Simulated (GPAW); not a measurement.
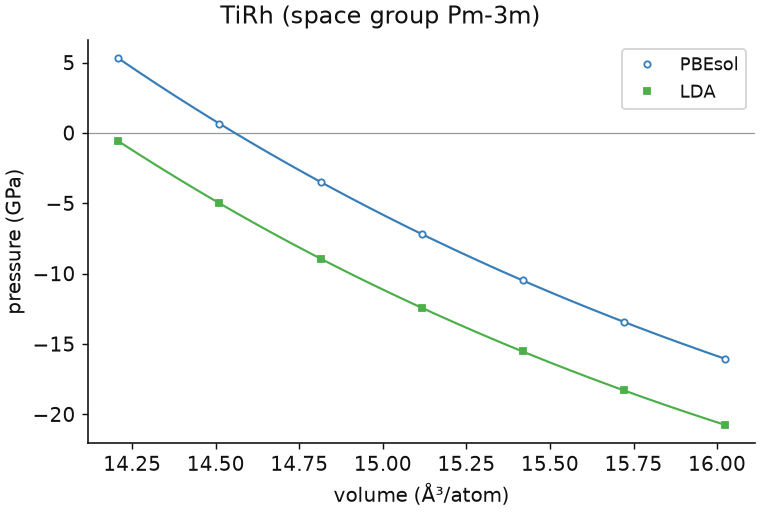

The plot gives the computed pressure against volume, with one curve for each functional, for TiRh (space group Pm-3m).

Computed with GPAW 26.7.0: PAW DFT in plane waves, on a grid or in atomic orbitals, no spin polarisation; energies at scaled volumes of the given cell, shape and fractions fixed, counted from the fit's minimum, third-order Birch-Murnaghan fit. All runs: no spin polarisation.

```tsv
setting	value
k mesh	9×9×9
occupations	Fermi–Dirac
smearing width	0.05 eV
wave cutoff	600 eV
```

Settings that differ: PBEsol: potentials PAW-data-sets-made-by gpaw-setup-for-the-functional; LDA: potentials GPAW-PAW-data-sets-(gpaw-data-1.2.1).

Order the curves by fitted equilibrium volume, smallest first.

LDA 14.211, PBEsol 14.597 Å³/atom.

Order the curves by fitted bulk modulus, smallest first.

PBEsol 206.2, LDA 222.1 GPa.

Keep in mind: the fit and the printed pressures may not fully agree, or the minimum may lie near the end of the range (LDA).

Wall times with 2 atoms in the input: LDA equation of state, 2 min; PBEsol equation of state, 2 min. They ran on one thread of Arm Neoverse V2. This isn't a like-for-like benchmark. The hosts were shared with other jobs.
